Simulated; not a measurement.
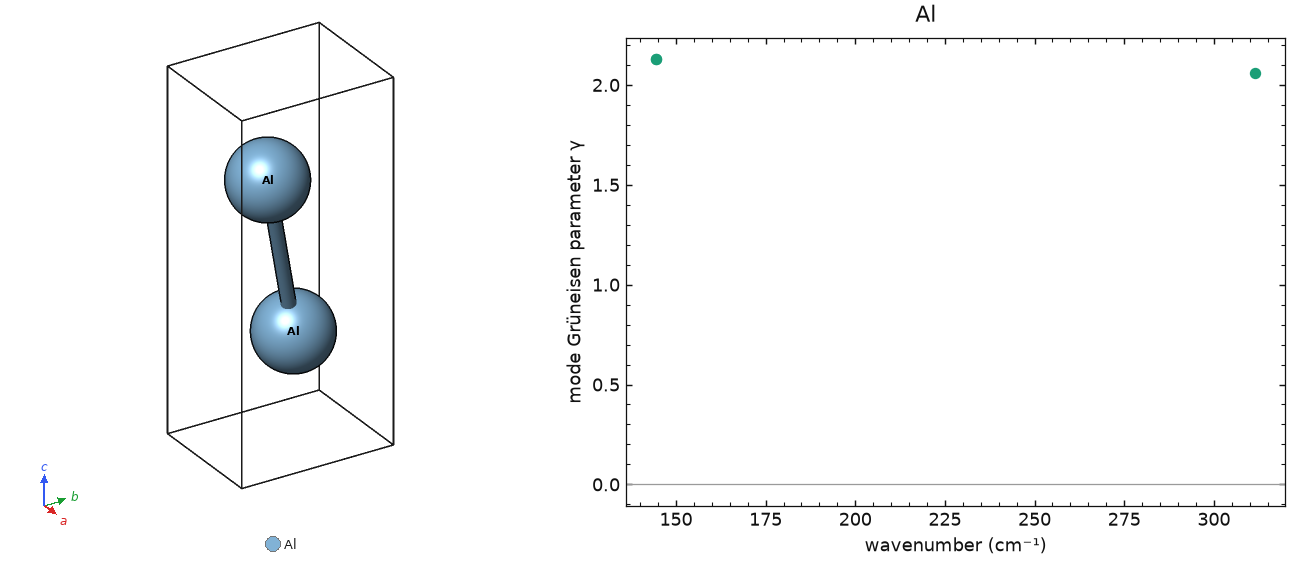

Plotted: mode Grüneisen parameters against frequency for Al, space group P6_3/mmc (No. 194). The cell is drawn beside the plot.

Structure:
```xyz
2
Lattice="2.8167 0.0000 0.0000 -1.4083 2.4393 0.0000 0.0000 0.0000 4.6445" Properties=species:S:1:pos:R:3 pbc="T T T"
Al    1.4083    0.8131    3.4834
Al    0.0000    1.6262    1.1611
```

How it was computed, with an electronic-structure code: mode Grüneisen parameters, minus d ln(frequency) over d ln(volume), from cells at 0.98 and 1.02 times the rest volume with shape and atoms relaxed, modes matched by rank; plane waves with PAW datasets, Γ-centred k mesh. Level: LDA, no spin polarisation.

```
       setting            value
   wave cutoff           420 eV
        k mesh         18×18×10
   occupations      Fermi–Dirac
smearing width          0.15 eV
 phonon method  linear response
        q mesh            1×1×1
```

> What range do the mode Grüneisen parameters cover, and does any mode soften under pressure?

They run from 2.06 to 2.13; none is negative, so every mode shown stiffens under compression.

Keep in mind: metal sensitive to the k mesh.

Wall-clock times: LDA fixed-volume relaxation (2 runs, 2 atoms), 4.5 to 5.9 s each; LDA cell relaxation (2 atoms), 8.6 s; LDA phonon run (3 runs), 12 to 13 s each. They ran on one thread of Intel Xeon 6975P-C (Granite Rapids). Each time covers all that its run computed. The hosts were shared, so the times are rough. The program was a development build.
